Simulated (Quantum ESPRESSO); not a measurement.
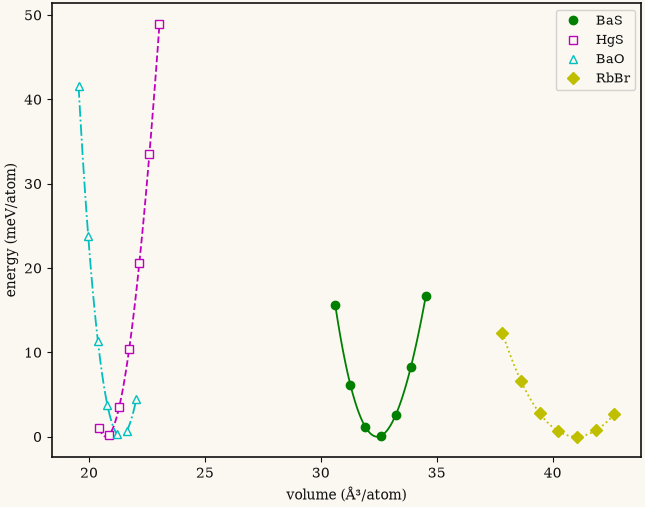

The picture above shows the energy against volume, with one curve for each compound, for BaO, BaS, HgS and RbBr (all in space group Fm-3m (No. 225)).

Calculation (Quantum ESPRESSO 7.5): plane-wave DFT, no spin polarisation; energies at scaled volumes of the given cell, shape and fractions fixed, counted from the fit's minimum, third-order Birch-Murnaghan fit. Level: PBE with D3(BJ).

occupations Fermi–Dirac; smearing width 0.05 eV; potentials PseudoDojo 0.4.1 SR PBE standard.

Settings that differ: BaS: density cutoff 2830 eV, wave cutoff 707 eV, k mesh 7×7×7; HgS: density cutoff 3590 eV, wave cutoff 898 eV, k mesh 8×8×8; BaO: density cutoff 4570 eV, wave cutoff 1140 eV, k mesh 8×8×8; RbBr: density cutoff 2500 eV, wave cutoff 626 eV, k mesh 7×7×7.

> Order the curves by fitted equilibrium volume, smallest first.

HgS 20.730, BaO 21.373, BaS 32.437, RbBr 41.008 Å³/atom.

> Order the curves by fitted bulk modulus, smallest first.

RbBr 13.7, BaS 44.4, BaO 72.4, HgS 75.7 GPa.

Note: spin-orbit coupling left out, heavy elements (HgS); this release of the barium file is off (BaS, BaO).

Run times: 4 timed runs behind this (PBE+D3(BJ) equation of state; inputs of 2 atoms) needed 97 s to 3.6 min of wall time each, on one thread of Arm Neoverse V1. Launch command: `OMP_NUM_THREADS=1 pw.x -in pw.in > pw.out`. The hosts were shared, so the times are rough.
